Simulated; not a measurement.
System: SnO₂, space group P4_2/mnm (No. 136).

Input of the run:
```
crystal:
  lattice:
    - [4.7691315755, 0.0, 0.0]
    - [0.0, 4.7691315755, 0.0]
    - [0.0, 0.0, 3.2120292624]
  atoms:
    - { symbol: Sn, position: [0.0, 0.0, 0.0] }
    - { symbol: Sn, position: [0.5, 0.5, 0.5] }
    - { symbol: O, position: [0.3062736034, 0.3062736034, 0.0] }
    - { symbol: O, position: [0.1937263966, 0.8062736034, 0.5] }
    - { symbol: O, position: [0.6937263966, 0.6937263966, 0.0] }
    - { symbol: O, position: [0.8062736034, 0.1937263966, 0.5] }
basis:
  ecutwfc: 420
kpoints:
  mp_grid: { grid: [6, 6, 8] }
hamiltonian:
  xc: pbesol
scf:
  occupations: { method: fixed }
output:
  eigenvalues: true
phonons:
  method: dfpt
  dielectric: true
  rigid_motions: translations
  raman: true
  eigenvectors: true
```

Launched with:
```bash
dft run input.yaml --threads 2 --pin off --max-ram 7168MiB --backend cpu --events-out ev --progress --plain --runs-dir out
```

Method: harmonic phonon frequencies at the zone centre with atoms at rest in the given cell, without the long-range term of polar modes, the three translations left out, imaginary frequencies are negative; plane waves with PAW datasets, Γ-centred k mesh. Level: PBEsol, no spin polarisation.

```csv
setting,value
wave cutoff,420 eV
k mesh,6×6×8
occupations,fixed
pressure,0 GPa
phonon method,linear response
```

Predict the zone-centre optical phonon frequencies (the three acoustic modes are left out).

No frequency is imaginary, so the structure is stable to these displacements (zone-boundary modes weren't tested here). The highest mode lies at 732.9 cm⁻¹ (without the field of polar modes). The optical modes lie at 104.0, 143.3, 219.8 (×2), 271.5 (×2), 341.9, 447.8, 454.0 (×2), 545.1, 575.7 (×2), 607.7, 732.9 cm⁻¹.

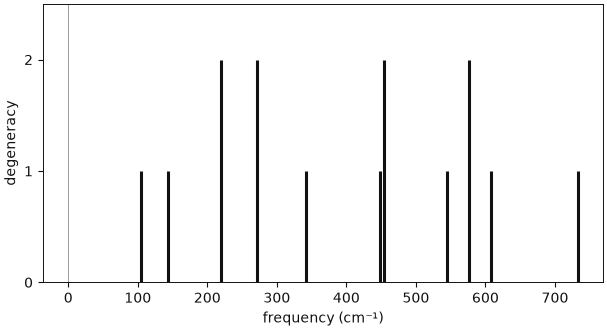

Caveats: response not fully shown to be converged on the k mesh.

Timing: the PBEsol phonon run behind this took 12 min on 2 threads of Arm Neoverse V1, with a peak memory of 1.8 GiB. The host was shared with other jobs. The program was a development build.
